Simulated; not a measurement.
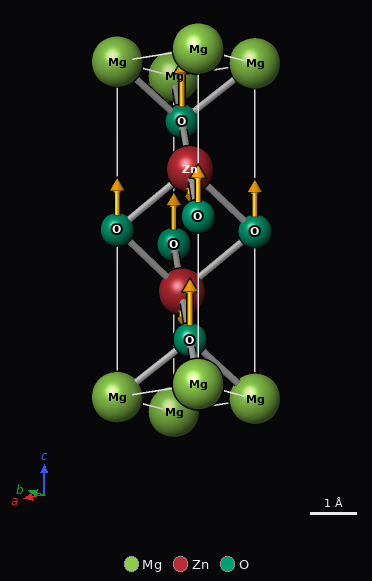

Phonons of crystalline MgZn$_{2}$O$_{3}$, at the zone centre. The optical levels lie at 109 (×2), 129 (×2), 197 (×2), 246, 251, 276 (×2), 319 (×2), 351, 526, 540 cm⁻¹. One mode is drawn. Displacements are drawn as orange arrows; their common scale and sign are arbitrary. The picture is a ball-and-stick view of the cell of the calculation, seen from a free direction.

Computed with an electronic-structure code, DFT PBE, scalar-relativistic, plane waves, PAW. Settings: plane-wave cutoff 420 eV; k-point mesh 12 × 12 × 4; occupations fixed; no spin polarisation.

Frequencies are those without the non-analytic (LO–TO) term.

Which of these frequencies is the drawn mode's?

Answer. The level at 251 cm⁻¹. This is the A₂u mode, optical level 5 of 10, counted from below, infrared-active by symmetry. The Mg atoms hardly move; the O (2d) and O (1b) sublattices move against the Zn sublattice, along c; the kinetic energy is shared as O 74 %, Zn 26 %. Its infrared intensity is 25 (D/Å)²/amu.

The PBE phonon run behind this took 10 min of wall time on one thread of AMD EPYC 7R43 (Zen 3), with a peak memory of 1.6 GiB. The command was `dft run input.yaml --threads 1 --pin off --max-ram 2560MiB --backend cpu --events-out ev --progress --plain --runs-dir out`. The host was shared with other jobs. The program was a development build.
